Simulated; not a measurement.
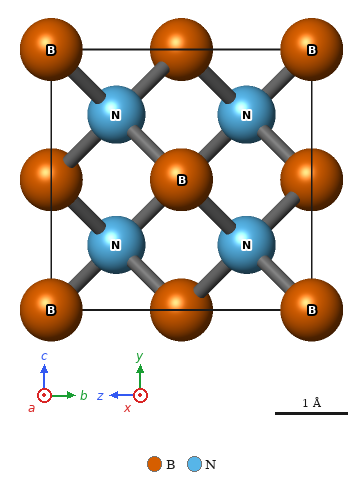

A scan of crystalline BN (F-43m): the ratio of the cell's length along z to its lengths across, counted as 1 for the reference, is changed at fixed volume (a tetragonal or Bain path), with the atoms kept at their fractional coordinates. x, y and z are the Cartesian axes of the input. The picture shows the reference cell. A ball-and-stick model of the conventional cell (4 times the calculation's cell), seen along the a axis. Lengths and directions refer to the drawn axes.

Theory: DFT PBEsol, scalar-relativistic, plane waves, PAW. (plane-wave cutoff 420 eV; k-point mesh 12 × 12 × 12; occupations gaussian; smearing width 0.05 eV; no spin polarisation). Energies (free energies at the smearing named) are counted from the cell as listed in its source, which wasn't relaxed.

```
B N
1.0
     0.00000    1.81300    1.81300
     1.81300    0.00000    1.81300
     1.81300    1.81300    0.00000
B N
1 1
Direct
  0.00000 0.00000 0.00000
  0.75000 0.75000 0.75000
```

> Give the energy at each point (the relative ratio: 0.650, 0.707, 0.780, 0.850, 0.920, 0.960, 1.000, 1.050, 1.100, 1.200, 1.300, 1.414, 1.500).

```tsv
axial ratio over its reference value	energy change (meV/atom)
0.650	940
0.707	646
0.780	361
0.850	168
0.920	48
0.960	12
1.000	0
1.050	18
1.100	74
1.200	290
1.300	636
1.414	1171
1.500	1658
```

The lowest computed point lies at the relative ratio 1.00 (0 meV/atom). At the ends of the scan the energy is 940 meV/atom (0.65) and 1658 meV/atom (1.50). The unrelaxed reference is under a pressure of −6.3 GPa. The distortion takes the space group from F-43m to I-4m2. At the relative ratio 1.50 the cell of the drawing goes a 3.626 → 3.168 Å, b 3.626 → 4.751 Å, c 3.626 → 3.168 Å. The band gap on the mesh, 4.28 eV in the reference, closes at 0.65, 1.50.

Time and hardware: 13 of the runs behind this (PBEsol single point; inputs of 2 atoms) took 0.72 to 1.4 s of wall time each (median 1 s), on one thread of Intel Xeon 6975P-C (Granite Rapids). Launch command: `dft run input.yaml --threads 1 --pin off --max-ram 2560MiB --backend cpu --events-out ev --progress --plain --runs-dir out`. The hosts were shared with other jobs. The program was a development build.
